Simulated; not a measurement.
# Si2Ni (Fm-3m): relaxation of cell and atoms with LDA

Aim: the relaxation of cell and atoms of Si2Ni with LDA.

Program: an electronic-structure code. These are calculated values, not measurements. Logs are shortened: lines on timing, memory, paths and dates and some standing lists are left out, and cuts for length are marked.

## 1. Starting point

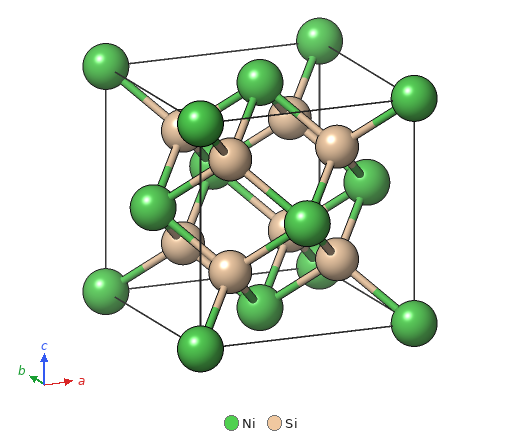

The structure, seen slightly off an axis (nickel green, silicon light orange).

## 2. Relaxation of cell and atoms, LDA, collinear spin, ferromagnetic start

The input, input.yaml:

```yaml
crystal:
  lattice:
    - [0.0, 2.703, 2.703]
    - [2.703, 0.0, 2.703]
    - [2.703, 2.703, 0.0]
  atoms:
    - { symbol: Ni, position: [0.0, 0.0, 0.0], spin: 1.0 }
    - { symbol: Si, position: [0.75, 0.75, 0.75] }
    - { symbol: Si, position: [0.25, 0.25, 0.25] }
hamiltonian:
  xc: lda
  pseudopotentials: { kind: paw }
magnetization:
  spin_polarized: true
kpoints:
  mp_grid: { grid: [9, 9, 9] }
scf:
  occupations: { method: fermi_dirac, width: 0.05 }
output:
  forces: true
  stress: true
relax:
  f_tol: 0.01
  max_steps: 40
  cell: { stress_tol: 0.05 }
```

Potentials or basis: built-in PAW.

On the command line:

```sh
$ dft run input.yaml --threads 2 --pin off --max-ram 5632MiB --backend cpu --events-out ev --progress --plain --runs-dir out
```

Standard output:

```text
Warning: RAYON_NUM_THREADS=2 ignored (pool sized by the plan → 2); use --threads N
Engine: dft, x86_64-unknown-linux-gnu
Pseudopotentials: kind: paw
Pseudopotential: Ni, paw, valence charge 18, recommended cutoff 420 eV (normal), Ni.paw
Pseudopotential: Si, paw, valence charge 4, recommended cutoff 420 eV (normal), Si.paw
Functional definition: SPW92
  exchange = slater_x
  correlation = pw_c
Crystal: 3 atoms, lattice volume = 39.497 Å³
Basis set: ecut = 420 eV, 749 PW (Γ)
Bands: 18, of which v1, the nominal top of the filled ones, is band 13 counted from 1 (12 counted from 0)
Symmetry: 48 space group operations
Space group: Fm-3m (ITA 225), of the structure as read, at distance tolerance 3.4e-5 Å
Magnetic group: BNS 225.116 (UNI 1618), of the structure as read, at distance tolerance 3.4e-5 Å
k-points: 35 of 729
Non-local potential: Ni, projectors of the file, l = 0: 3, l = 1: 2, l = 2: 3, l = 3: 1
Non-local potential: Si, projectors of the file, l = 0: 2, l = 1: 2, l = 2: 2
PAW form: soft (Blöchl's): semilocal exchange-correlation on the pseudo side does not see the compensation charge
PAW frozen core: Ni, regenerated for the run's functional, and the local potential with it (the file was generated under x = pbe(κ = 0.804, μ = 0.2195149727645171), c = pbe(β = 0.06672455060314922))
PAW frozen core: Si, regenerated for the run's functional, and the local potential with it (the file was generated under x = pbe(κ = 0.804, μ = 0.2195149727645171), c = pbe(β = 0.06672455060314922))
PAW one-centre angular grid: Ni, 590 points (default); XC on 64 Gauss nodes
PAW one-centre angular grid: Si, 110 points (default); XC on 64 Gauss nodes
Initial density: superposition of atomic densities (chi_scale 0.1, normalization cell)
Starting moments: Σ|m| = 1 μB on 1 of 3 sites
Initial wavefunctions: pseudopotential atomic-orbital guess
Functional: x = slater, c = lda
SCF iter   1: F=—  HF=-6990.686150 eV  |F-HF|=—  |Δ(HF+E_count)|=         —  Δρ=7.50e-2 (↑7.50e-2 ↓3.06e-2)  dr2=1.65e0  dr2_m=5.46e-1  M=0.191 μB ∫|m|=0.621 μB  β_m=0.30  ethr=3.10e-3  ⟨swp⟩=5.8  Hψ=6195  notcnv=0
Mixer restart at iter 1: flushing history
preconditioner: auto → Kerker (q_TF=auto, 2.545 Å⁻¹)  [metal: Δε(μ)=0.020 eV  Ē_g=8.775 eV  σ=0.050 eV  W_gap=0.10  n_scr=14 (ndim 8)  ℏωp=25.1 eV  f_vac=0.000  D(μ)=0.83/eV (n_scr^D=0)]
spin=Collinear: Kerker preconditioning applied to the charge; magnetization (m = ρ↑ − ρ↓) channel mixes plain (no charge-response kernel on spin).
SCF iter   2: F=—  HF=-6990.305679 eV  |F-HF|=—  |Δ(HF+E_count)|=   3.80e-1  Δρ=5.35e-2 (↑2.35e-2 ↓5.35e-2)  dr2=1.26e0  dr2_m=3.96e-1  M=0.223 μB ∫|m|=0.450 μB  β_m=0.37  ethr=3.10e-3  ⟨swp⟩=2.0  Hψ=2605  notcnv=0  defer=17
SCF iter   3: F=—  HF=-6991.218390 eV  |F-HF|=—  |Δ(HF+E_count)|=   9.13e-1  Δρ=3.79e-2 (↑2.43e-2 ↓3.79e-2)  dr2=6.85e-1  dr2_m=2.71e-1  M=0.202 μB ∫|m|=0.356 μB  β_m=0.29  ethr=3.10e-3  ⟨swp⟩=2.2  Hψ=1903  notcnv=0  defer=8
SCF iter   4: F=—  HF=-6991.925527 eV  |F-HF|=—  |Δ(HF+E_count)|=   7.07e-1  Δρ=2.19e-2 (↑1.70e-2 ↓2.19e-2)  dr2=2.42e-1  dr2_m=1.10e-1  M=0.141 μB ∫|m|=0.214 μB  β_m=0.58  ethr=2.63e-3  ⟨swp⟩=2.3  Hψ=2293  notcnv=0  defer=14
SCF iter   5: F=—  HF=-6991.979623 eV  |F-HF|=—  |Δ(HF+E_count)|=         —  Δρ=1.25e-2 (↑1.25e-2 ↓1.06e-2)  dr2=1.31e-1  dr2_m=8.46e-4  M=0.006 μB ∫|m|=0.014 μB  β_m=0.58  ethr=9.32e-4  ⟨swp⟩=3.3  Hψ=2571  notcnv=0  defer=15
Mixer restart at iter 5: flushing history
SCF iter   6: F=—  HF=-6992.077540 eV  |F-HF|=—  |Δ(HF+E_count)|=   9.79e-2  Δρ=6.98e-3 (↑5.71e-3 ↓6.98e-3)  dr2=3.01e-2  dr2_m=2.27e-4  M=0.003 μB ∫|m|=0.007 μB  β_m=0.49  ethr=5.04e-4  ⟨swp⟩=2.6  Hψ=2848  notcnv=0  defer=13
SCF iter   7: F=—  HF=-6992.055642 eV  |F-HF|=—  |Δ(HF+E_count)|=   2.19e-2  Δρ=6.67e-3 (↑6.67e-3 ↓5.87e-3)  dr2=4.72e-2  dr2_m=1.39e-4  M=0.002 μB ∫|m|=0.006 μB  β_m=0.56  ethr=1.16e-4  ⟨swp⟩=2.1  Hψ=2447  notcnv=0  defer=13
SCF iter   8: F=—  HF=-6992.065745 eV  |F-HF|=—  |Δ(HF+E_count)|=   1.01e-2  Δρ=1.37e-3 (↑1.37e-3 ↓1.16e-3)  dr2=2.42e-3  dr2_m=1.69e-5  M=0.001 μB ∫|m|=0.002 μB  β_m=0.59  ethr=1.16e-4  ⟨swp⟩=2.1  Hψ=2099  notcnv=0  defer=13
SCF iter   9: F=—  HF=-6992.066057 eV  |F-HF|=—  |Δ(HF+E_count)|=   3.12e-4  Δρ=6.51e-4 (↑6.51e-4 ↓5.42e-4)  dr2=5.64e-4  dr2_m=4.88e-6  M=0.000 μB ∫|m|=0.001 μB  β_m=0.79  ethr=9.29e-6  ⟨swp⟩=1.2  Hψ=1684  notcnv=0  defer=12
SCF iter  10: F=—  HF=-6992.066164 eV  |F-HF|=—  |Δ(HF+E_count)|=   1.07e-4  Δρ=4.96e-5 (↑4.28e-5 ↓4.96e-5)  dr2=4.39e-6  dr2_m=5.83e-8  M=0.000 μB ∫|m|=0.000 μB  β_m=0.90  ethr=2.17e-6  ⟨swp⟩=2.2  Hψ=1744  notcnv=0  defer=12
SCF iter  11: F=—  HF=-6992.066166 eV  |F-HF|=—  |Δ(HF+E_count)|=   1.29e-6  Δρ=3.80e-5 (↑3.65e-5 ↓3.80e-5)  dr2=1.85e-6  dr2_m=3.56e-10  M=0.000 μB ∫|m|=0.000 μB  β_m=0.95  ethr=1.69e-8  ⟨swp⟩=2.0  Hψ=1886  notcnv=0  defer=12
SCF iter  12: F=—  HF=-6992.066165 eV  |F-HF|=—  |Δ(HF+E_count)|=   1.26e-7  Δρ=3.00e-6 (↑2.72e-6 ↓3.00e-6)  dr2=1.87e-8  dr2_m=2.60e-11  M=0.000 μB ∫|m|=0.000 μB  β_m=0.96  ethr=7.12e-9  ⟨swp⟩=2.2  Hψ=1630  notcnv=0  defer=12
[... 52 lines left out ...]
SCF iter   1: F=—  HF=-6992.081318 eV  |F-HF|=—  |Δ(HF+E_count)|=         —  Δρ=8.08e-5 (↑8.08e-5 ↓8.08e-5)  dr2=5.98e-6  dr2_m=5.14e-14  M=0.000 μB ∫|m|=0.000 μB  β_m=0.65  ethr=1.49e-7  ⟨swp⟩=3.0  Hψ=9808  notcnv=0
preconditioner: auto → none  [metal: Δε(μ)=0.052 eV  Ē_g=9.113 eV  σ=0.050 eV  W_gap=0.25  n_scr=8 (ndim 8)  ℏωp=25.4 eV  f_vac=0.000  D(μ)=0.99/eV (n_scr^D=8)]
SCF iter   2: F=—  HF=-6992.081319 eV  |F-HF|=—  |Δ(HF+E_count)|=   4.25e-7  Δρ=1.22e-4 (↑1.22e-4 ↓1.22e-4)  dr2=1.56e-5  dr2_m=2.05e-14  M=0.000 μB ∫|m|=0.000 μB  β_m=0.30  ethr=2.30e-8  ⟨swp⟩=2.0  Hψ=2107  notcnv=0  recentre
SCF iter   3: F=—  HF=-6992.081316 eV  |F-HF|=—  |Δ(HF+E_count)|=   2.30e-6  Δρ=1.97e-5 (↑1.97e-5 ↓1.97e-5)  dr2=2.43e-7  dr2_m=6.37e-15  M=0.000 μB ∫|m|=0.000 μB  β_m=0.40  ethr=2.30e-8  ⟨swp⟩=3.0  Hψ=2286  notcnv=0
SCF iter   4: F=—  HF=-6992.081317 eV  |F-HF|=—  |Δ(HF+E_count)|=   6.95e-7  Δρ=1.04e-5 (↑1.04e-5 ↓1.04e-5)  dr2=1.68e-7  dr2_m=1.02e-15  M=0.000 μB ∫|m|=0.000 μB  β_m=0.70  ethr=9.34e-10  ⟨swp⟩=1.0  Hψ=1260  notcnv=0
SCF iter   5: F=—  HF=-6992.081318 eV  |F-HF|=—  |Δ(HF+E_count)|=   5.45e-7  Δρ=7.47e-6 (↑7.47e-6 ↓7.46e-6)  dr2=7.09e-8  dr2_m=5.99e-15  M=0.000 μB ∫|m|=0.000 μB  β_m=0.85  ethr=6.47e-10  ⟨swp⟩=2.1  Hψ=1861  notcnv=0
SCF iter   6: F=—  HF=-6992.081318 eV  |F-HF|=—  |Δ(HF+E_count)|=   1.91e-7  Δρ=4.12e-6 (↑4.12e-6 ↓4.12e-6)  dr2=2.03e-8  dr2_m=2.63e-16  M=0.000 μB ∫|m|=0.000 μB  β_m=0.92  ethr=2.73e-10  ⟨swp⟩=2.2  Hψ=1968  notcnv=0
SCF iter   7: F=—  HF=-6992.081318 eV  |F-HF|=—  |Δ(HF+E_count)|=   2.89e-8  Δρ=3.93e-7 (↑3.93e-7 ↓3.88e-7)  dr2=1.78e-10  dr2_m=2.71e-15  M=0.000 μB ∫|m|=0.000 μB  β_m=0.92  ethr=7.80e-11  ⟨swp⟩=2.6  Hψ=2307  notcnv=0
SCF iter   8: F=—  HF=-6992.081318 eV  |F-HF|=—  |Δ(HF+E_count)|=  1.64e-10  Δρ=6.43e-9 (↑5.92e-9 ↓6.43e-9)  dr2=4.88e-14  dr2_m=6.53e-17  M=-0.000 μB ∫|m|=0.000 μB  β_m=0.96  ethr=1.00e-12  ⟨swp⟩=2.2  Hψ=2080  notcnv=0
SCF iter   9: F=-6992.081318 eV  HF=-6992.081318 eV  |F-HF|=2.73e-12  |Δ(HF+E_count)|=    0.00e0  Δρ=6.81e-8 (↑6.81e-8 ↓6.79e-8)  dr2=5.38e-12  dr2_m=4.19e-18  M=-0.000 μB ∫|m|=0.000 μB  ethr=1.00e-12  ⟨swp⟩=3.6  Hψ=4659  notcnv=0
the starting moments were not kept: the SCF closed with an absolute magnetisation of 4.1e-10 μB, where they sum to 1 μB in size (1 site). That is at most 0.1 of that sum. Measured as dr2_m measures the in/out step, that magnetisation stands 3.9e-19 eV from none, at or under the dr2_threshold of 3.0e-11 eV: it is no larger than a step whose dr2_m would equal this threshold.
SCF 5 converged in 9 iterations: F = -6992.081318 eV  dr2 = 5.38e-12
relax step   5: F+E_penalty+E_count = -6992.08131776 eV  Δ(F+E_penalty+E_count) = +4.950e-4 eV  max|allowed force component| = 1.010e-16 eV/Å  Δτ_max = 0.0000 Å  P = -0.009 GPa  Ω = 38.402 Å³  stress off target by 9.16e-3 GPa  SCF on the basis re-selected at this cell (its energy is not comparable with the rows above)  (9 SCF iters)
basis re-selected at this cell: Δ(F+E_penalty+E_count) = +4.950e-4 eV, ΔP = -0.011 GPa vs the last step (what re-selecting the basis moved, of the pressure what is left beyond the Pulay correction that the steps carried, after the strain that the cell walked since its last selection, with what the two solves' SCF thresholds leave and, on support functions, any second-order correction that the steps lacked; it is no measure of the basis error at this ecutwfc). This SCF's stress stands 9.16e-3 GPa from its target on what of the cell is left free (relax.cell.stress_tol is 5.00e-2 GPa) and its largest allowed force component is 1.01e-16 eV/Å (relax.f_tol is 1.00e-2 eV/Å): within both
SCF converged after 9 iterations
Magnetization: -0.0000 μB (13.0000 up, 13.0000 down)
Absolute magnetization: 0.0000 μB (∫|ρ↑−ρ↓|, with the PAW one-centre terms)
Spin contamination: 0.0000 ħ² per cell (⟨S²⟩ above its minimum at these occupations)
Per-site moments (μB) at R_I (Å): [(-2.7366598274497583e-10, 0.9565943951316432), (-1.2751602656005959e-11, 0.9565943951316432), (-1.275155341164047e-11, 0.9565943951316436)]
Free energy (F): -6992.081318 eV
Harris-Foulkes:  -6992.081318 eV  (|F-HF|=2.73e-12)
Internal energy: -6992.073066 eV  (E = F + TS)
E sigma→0 (E₀):  -6992.077192 eV
Entropy (-TS):   -0.008252 eV (-2.751 meV/atom)
Fermi energy:    13.539115 eV
--- Per-component energies (eV) ---
  E_band       = -337.988609
  E_kinetic    = 373.788641
  E_local      = -4876.501898  (includes V_loc(G=0)·N_el)
  E_nonlocal   = 685.360990
  E_hartree    = 2107.592725
  E_xc         = -199.554811
  E_vxc        = -210.862815  (∫ρ·V_xc dr)
  E_paw        = -2531.695568  (= ΣΔE_a)
  E_vpaw       = -524.959275  (= ΣTr[D̂ρ^β])
  E_aug_tail   = 0.000511  (compensation charges beyond the density's cutoff)
  E_ewald      = -2551.666437
  E_core_change = 0.602782  (= ΣΔE_core)
  E_smearing   = -0.008252  (= −TS)
  E_closure    = -0.000000  (closes the sum)
  Σ components = -6992.081318   (vs F -6992.081318, Δ=0.00e0)
--- Forces (eV/Å), atoms counted from 1 ---
  atom   1  Ni     0.00000000     0.00000000    -0.00000000
  atom   2  Si    -0.00000000    -0.00000000    -0.00000000
  atom   3  Si    -0.00000000     0.00000000     0.00000000
  max |Σ_I F_I| component: 5.09e-17 eV/Å
--- Stress (GPa, compression-positive) ---
       -0.009157      -0.000000       0.000000
       -0.000000      -0.009157      -0.000000
        0.000000      -0.000000      -0.009157
  P = ⅓ Tr σ = -0.0092 GPa (-0.092 kbar)
--- Relaxed structure (4 steps of the walk, 4 accepted, 1 SCFs on fresh bases) ---
  F+E_penalty+E_count = -6992.08131776 eV   max|allowed force component| = 1.010e-16 eV/Å   (the final SCF, on the basis selected at the relaxed cell)
  cell:  # Å, volume = 38.4016 Å³
    - [3.940951808608489e-34, 2.6777698498644447, 2.6777698498644447]
    - [2.6777698498644447, 1.568419201959867e-34, 2.6777698498644447]
    - [2.6777698498644447, 2.6777698498644447, -1.99037970034984e-34]
  atoms:
    - { symbol: Ni, position: [-1.6415075303429972e-34, 7.038566576979394e-35, 2.047245638822653e-34] }
    - { symbol: Si, position: [0.7500000000000001, 0.7500000000000001, 0.7500000000000001] }
    - { symbol: Si, position: [0.25, 0.25, 0.25] }
```

It took 4.3 s on 2 threads of Intel Xeon 6975P-C (Granite Rapids), shared host; peak memory 0.4 GiB.

What came out:

```yaml
Free_energy: -6992.0813 eV
Relaxed_volume: 12.80 Å³/atom
Relaxed_cell: a = 3.787 Å, b = 3.787 Å, c = 3.787 Å, α = 60.00°, β = 60.00°, γ = 60.00°
Space_group_after_relaxing_to_0.05_Å: Fm-3m (No. 225)
Energy_gained_by_relaxing: 5.1 meV/atom
Ionic_steps: 5
Pressure_after_relaxing: 0.0 GPa
Net_moment: 0.00 μB per cell
Absolute_moment: 0.00 μB per cell
```

The path:
```csv
step,energy change (eV),largest force (eV/Å),volume (Å³)
1,0.0000,0.0000,39.50
2,-0.0122,0.0000,38.90
3,-0.0157,0.0000,38.38
4,-0.0156,0.0000,38.40
5,-0.0152,0.0000,38.40
```

Final structure:
```
Ni Si
1.0
     0.00000    2.67777    2.67777
     2.67777    0.00000    2.67777
     2.67777    2.67777    0.00000
Ni Si
1 2
Direct
  0.00000 0.00000 0.00000
  0.75000 0.75000 0.75000
  0.25000 0.25000 0.25000
```

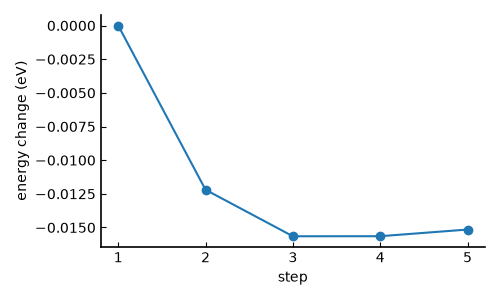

Energy along the run.

Caveat: the plane-wave basis is chosen anew once the cell has moved, so the energies of steps on either side of that aren't comparable; the PAW data sets come from PBE, with cores solved anew for the run's functional, which leaves a small shift of forces and pressure; the starting moments weren't kept.
